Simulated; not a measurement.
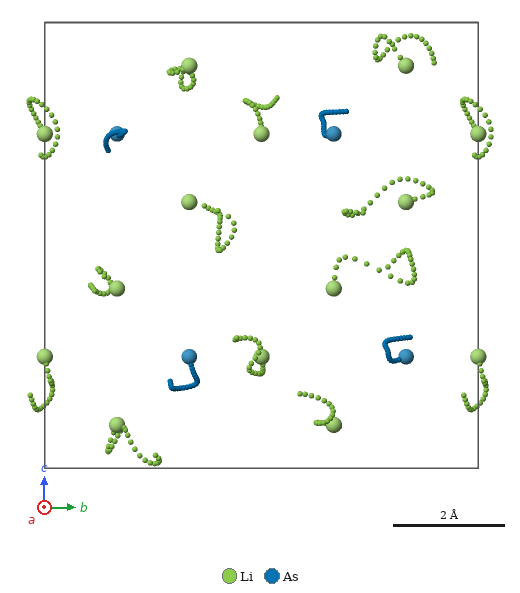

A Born-Oppenheimer molecular dynamics run of a 16-atom cell of Li₃As (set up in P6_3/mmc), 147 fs long. Dots mark each atom's position at evenly spaced times, in the colour of its element; spheres stand at the starting positions. Seen along the a axis in the simulation cell.

All numbers below come from an electronic-structure code, DFT PBE, scalar-relativistic, plane waves, PAW. Set-up: plane-wave cutoff 420 eV; k-point mesh 2 × 2 × 2; Fermi-Dirac smearing 0.224 eV; volume 1.1 times that of the reference crystal; constant energy (NVE); velocities drawn for 2600 K; time step 3 fs.

Input
```yaml
crystal:
  lattice:
    - [-2.264305663, -3.9218924522, 0.0]
    - [-6.792916989, 3.9218924522, 0.0]
    - [0.0, 0.0, -8.0621077017]
  atoms:
    - { symbol: Li, position: [0.5, 0.5, 0.75] }
    - { symbol: Li, position: [0.0, 0.0, 0.75] }
    - { symbol: Li, position: [0.5, 0.5, 0.25] }
    - { symbol: Li, position: [0.0, 0.0, 0.25] }
    - { symbol: Li, position: [0.0, 0.6666666667, 0.403] }
    - { symbol: Li, position: [0.5, 0.1666666667, 0.403] }
    - { symbol: Li, position: [0.0, 0.3333333333, 0.903] }
    - { symbol: Li, position: [0.5, 0.8333333333, 0.903] }
    - { symbol: Li, position: [0.0, 0.6666666667, 0.097] }
    - { symbol: Li, position: [0.5, 0.1666666667, 0.097] }
    - { symbol: Li, position: [0.0, 0.3333333333, 0.597] }
    - { symbol: Li, position: [0.5, 0.8333333333, 0.597] }
    - { symbol: As, position: [0.0, 0.6666666667, 0.75] }
    - { symbol: As, position: [0.5, 0.1666666667, 0.75] }
    - { symbol: As, position: [0.0, 0.3333333333, 0.25] }
    - { symbol: As, position: [0.5, 0.8333333333, 0.25] }
basis:
  ecutwfc: 420
kpoints:
  mp_grid: { grid: [2, 2, 2], shift: [0.5, 0.5, 0.5] }
hamiltonian:
  xc: pbe
scf:
  occupations: { method: fermi_dirac, width: 0.2241 }
  lower_state_search: "off"
  convergence: { dr2_threshold: 1.0e-07 }
output:
  forces: true
  stress: true
md:
  timestep: 3.0
  n_steps: 49
  ensemble: nve
  temperature: 2600.0
  initial_velocities: maxwell_boltzmann
  seed: 69389
```

Launched with:
```bash
dft run input.yaml --threads 4 --pin off --max-ram 5120MiB --backend cpu --events-out ev --progress --plain --runs-dir out
```

How do the atoms move?

Answer. Root-mean-square distances from the starting positions over the second half, with the common drift of all atoms taken out: Li 0.78 Å, As 0.48 Å. The run lasts only 147 fs, too short to tell vibration from diffusion. Over the second half the temperature averages 1208 K (spread ±144 K). The potential energy is still drifting at the end, so the run hasn't reached equilibrium. The potential energy in the second half lies on average 170 meV per atom above the first frame. The mean pressure there is 0.3 GPa. The total energy stays between −0.049 and 1.7 meV per atom of its start. A straight-line fit has a slope that amounts to +0.32 meV per atom over 147 fs (0.2 % of the mean kinetic energy), and the ripple about it is 0.7 % of the kinetic energy's fluctuation. With a drift under 2 % and a ripple under 7 %, the integration is accurate. The time step of 3 fs is long for the fastest vibrations here (lightest element lithium).

The PBE dynamics run behind this (16 atoms in its input) needed 1.7 min of wall time on 4 threads of AMD EPYC 7R43 (Zen 3), with a peak memory of 0.75 GiB. The host was shared, and the program was a development build.
